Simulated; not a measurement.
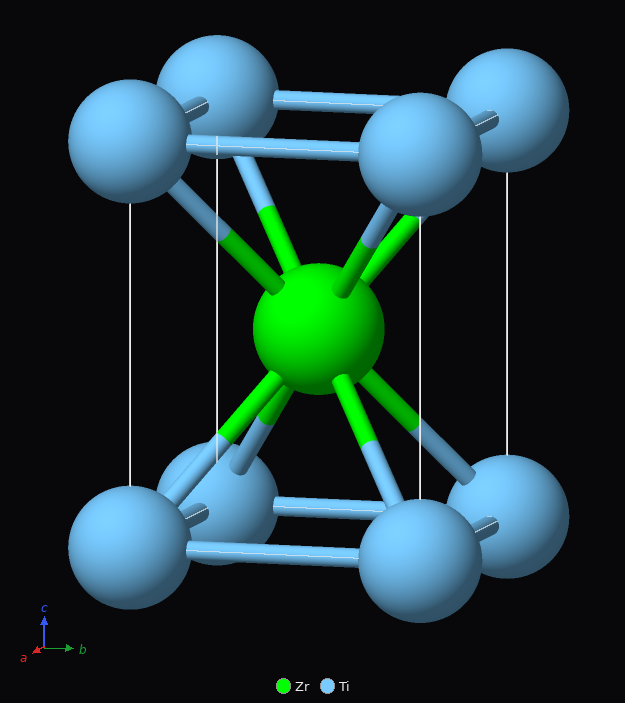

View slightly off an axis, drawn as a ball-and-stick model. The edges of the conventional unit cell are marked. Cell: a = 3.10 Å, b = 3.10 Å, c = 4.21 Å, α = 90.00°, β = 90.00°, γ = 90.00°.

The structure was taken from a structure listed in the Materials Project. Earlier steps of the study may have refined or changed the cell and positions. It was the input of a calculation with the program.

> Characterise what is shown.

The structure is one of ZrTi. The structure has P4/mmm (No. 123) symmetry and a primitive tetragonal lattice. The structure is of the kind named CuAu (L1₀) type. The cell has 2 atoms, namely 1 Zr, 1 Ti. Zr is coordinated by eight Ti and four Zr in a cuboctahedral arrangement (about 3.0 Å to Ti, 3.1 Å to Zr). Ti is coordinated by eight Zr and four Ti in a cuboctahedral arrangement (about 3.0 Å to Zr, 3.1 Å to Ti). The bonds build a three-dimensional framework.

Results below were computed with DFT LDA, scalar-relativistic, plane waves, PAW; the settings were a cutoff energy of 420 eV, k-points on a 14×14×10 grid, Gaussian smearing of 0.1 eV, no spin polarisation.

> Metal or not?

No gap: in this calculation bands cross the Fermi level.

> State the Bader charges by element.

Zr -0.08 e; Ti +0.08 e.

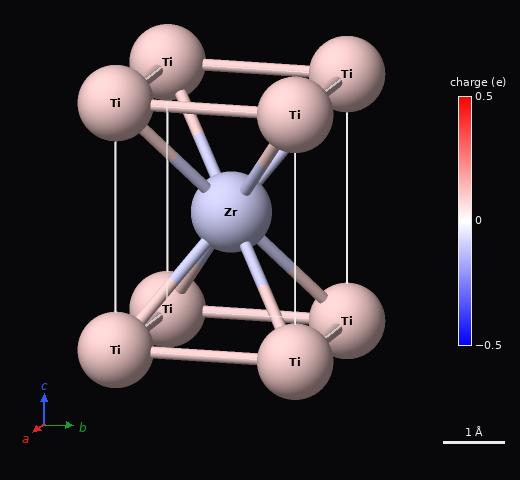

The atoms coloured by those charges. The run's cell of 2 atoms is drawn.

> Can this geometry be taken as optimised?

No. All forces vanish to within 0.01 eV/Å. The pressure is -7.4 GPa, so the cell would contract.

Time and hardware: the LDA single point behind this (2 atoms in its input) needed 33 s (wall time) on one thread (processor not recorded). The command was `dft run input.yaml --threads 1 --pin off --max-ram 2560MiB --backend cpu --events-out ev --progress --plain --runs-dir out`. The program was a development build.
